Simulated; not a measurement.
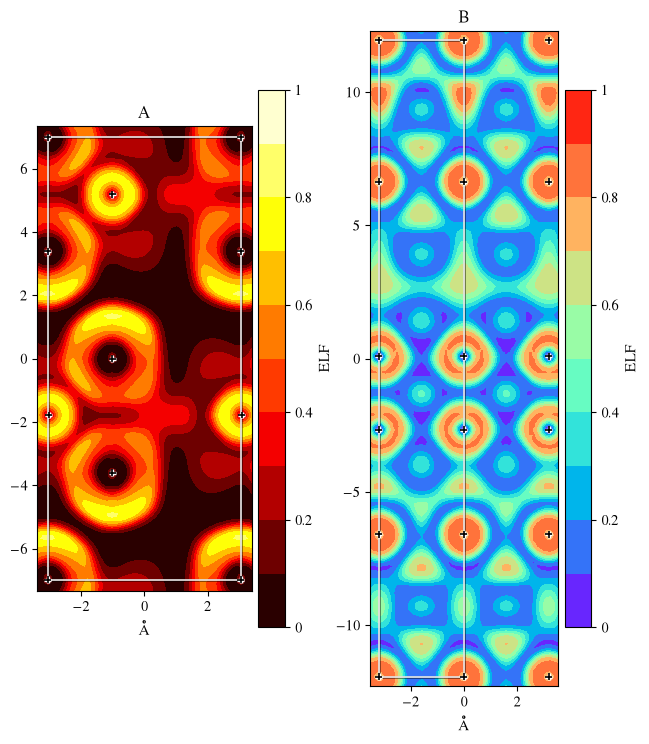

The electron localisation function of 2 systems, each on a plane through atoms (crosses mark nuclei in the plane).

Method: DFT r2SCAN, scalar-relativistic, plane waves, PAW.

System 1: Hf3N2, the (100) plane of the conventional cell. Space group R3m; a structure from a database of computed crystals, not necessarily the ambient phase; computed pressure about −2 GPa in this cell.

```
CELL_PARAMETERS angstrom
3.18806 0.00000 0.00000
-1.59403 2.76094 0.00000
0.00000 0.00000 23.89585
ATOMIC_POSITIONS crystal
Hf 0.66667 0.33333 0.33241
Hf 0.33333 0.66667 0.66574
Hf 0.00000 0.00000 0.99907
Hf 0.66667 0.33333 0.11025
Hf 0.33333 0.66667 0.44358
Hf 0.00000 0.00000 0.77692
Hf 0.00000 0.00000 0.22289
Hf 0.66667 0.33333 0.55623
Hf 0.33333 0.66667 0.88956
N 0.33333 0.66667 0.05418
N 0.00000 0.00000 0.38752
N 0.66667 0.33333 0.72085
N 0.33333 0.66667 0.16917
N 0.00000 0.00000 0.50250
N 0.66667 0.33333 0.83583
```

System 2: Te2Mo, the (010) plane of the standardised cell. Space group P1; changed on purpose from its base cell (atom 5 (Mo) moved -0.033 A along Cartesian [1 1 1]); not relaxed (largest force 0.6 eV/Å); computed pressure about 2 GPa in this cell; computed without spin polarisation.

Match each panel to its system.

Answer. Panel A is system 2, Te2Mo: the plane holds Te and Mo. Te–Mo (2.68 Å): the ELF is about 0.55 at the midpoint. Panel B is system 1, Hf3N2: the plane holds Hf and N. Hf–Hf (3.19 Å): the ELF is about 0.20 at the midpoint: no localised pair shows between them.

Timing: of two timed runs behind this (r2SCAN single point; inputs of 5 to 6 atoms), the shorter took 3.9 min of wall time and the longer 6.5 min, on 1 to 2 threads of Intel Xeon at 2.5 GHz (Skylake/Cascade Lake). Launch command of the longer: `dft run input.yaml --threads 1 --pin off --max-ram 2560MiB --backend cpu --events-out ev --progress --plain --runs-dir out`. The hosts were shared, and the program was a development build.
